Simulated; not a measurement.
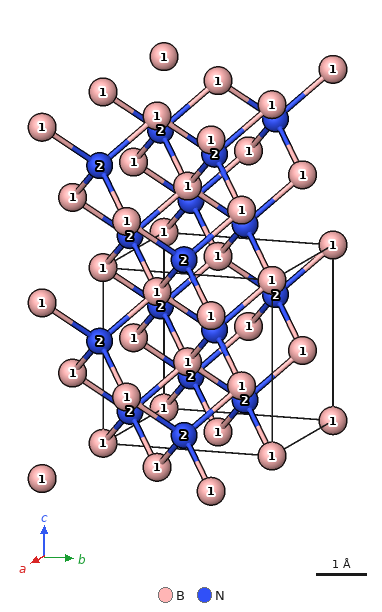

This is solid BN (set up in F-43m) in its unrelaxed database cell. Style: ball-and-stick. Shown: the conventional cell (4 times the calculation's cell), repeated 2 × 1 × 2 with one cell outlined, slightly off an axis. Lengths and directions refer to the drawn axes.

Level of theory: DFT PBE, scalar-relativistic, plane waves, PAW. Settings: plane-wave cutoff 420 eV; k-point mesh 12 × 12 × 12; occupations gaussian; smearing width 0.02 eV; no spin polarisation.

Change: The cell is strained by +6.8 % along b and +3.8 % across it (volume +15.1 %), the atoms keeping their fractional coordinates. No relaxation follows.

What is the effect?

Answer. Among the bonded contacts that change: B–N 1.570 → 1.646 Å. The space group (tolerance 0.01 Å) goes from F-43m (No. 216) to I-4m2 (No. 119). The energy rises by 134 meV per atom. The pressure goes from −0.4 to −40.4 GPa. The principal stresses (compression positive) are −50.9 GPa along b and −35.2 GPa across it. All forces vanish by symmetry. The gap on the k-mesh: 4.46 eV before, 4.07 eV after.

Drawn alike, the variant:

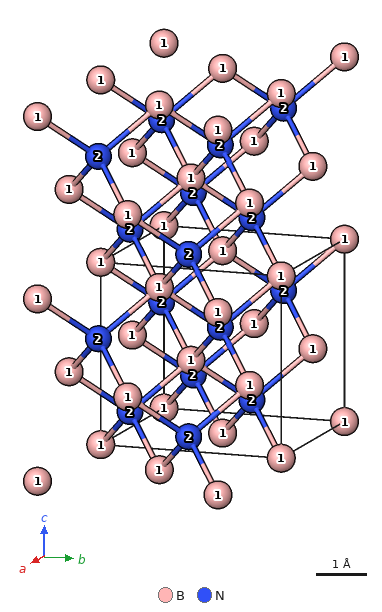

Of two timed runs behind this (PBE single point; inputs of 2 atoms), the shorter needed 1.3 s of wall time and the longer 1.9 s, on one thread of Arm Neoverse V1 (where recorded). Some hosts were shared with other jobs. The program was a development build.
